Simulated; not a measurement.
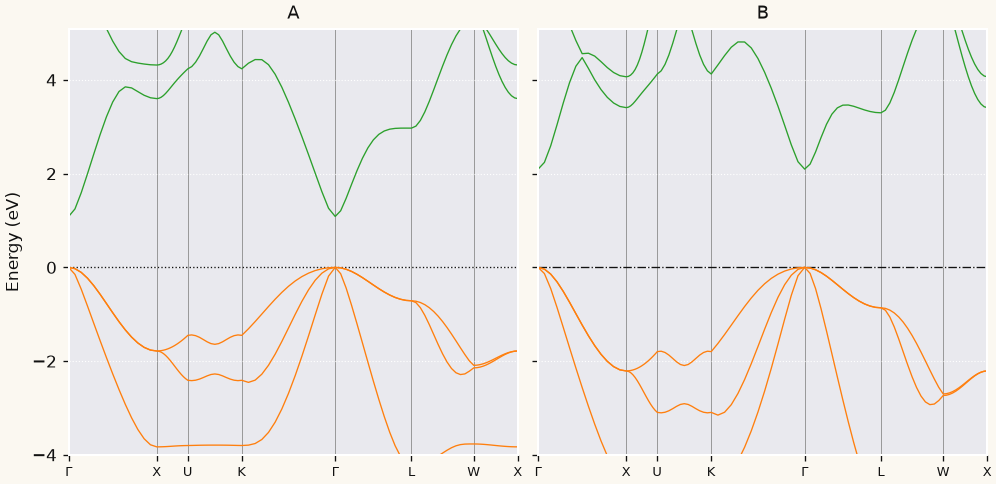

Band structures of two compounds with space group F-43m and 2 atoms in the cell that differ in one element, each in its own cell. Zero is the valence-band top, or the Fermi level for a metal. Level of theory: DFT, PBE, PAW with the program's default frozen-core files, scalar-relativistic, no spin polarisation.

**Which panel is which compound? They are ZnS and CdS.**

A is CdS; B is ZnS. Gaps along the path: ZnS 2.10 eV (direct), at 19.8 Å³ per atom; CdS 1.09 eV (direct), at 25.5 Å³ per atom. Going from Zn to the heavier Cd narrows the gap by 1.01 eV.

Time and hardware: of two timed runs behind this, the shorter took 14 s of wall time and the longer 20 s, on one thread of Arm Neoverse V2 or Intel Xeon 6975P-C (Granite Rapids). Shared hosts; development build.
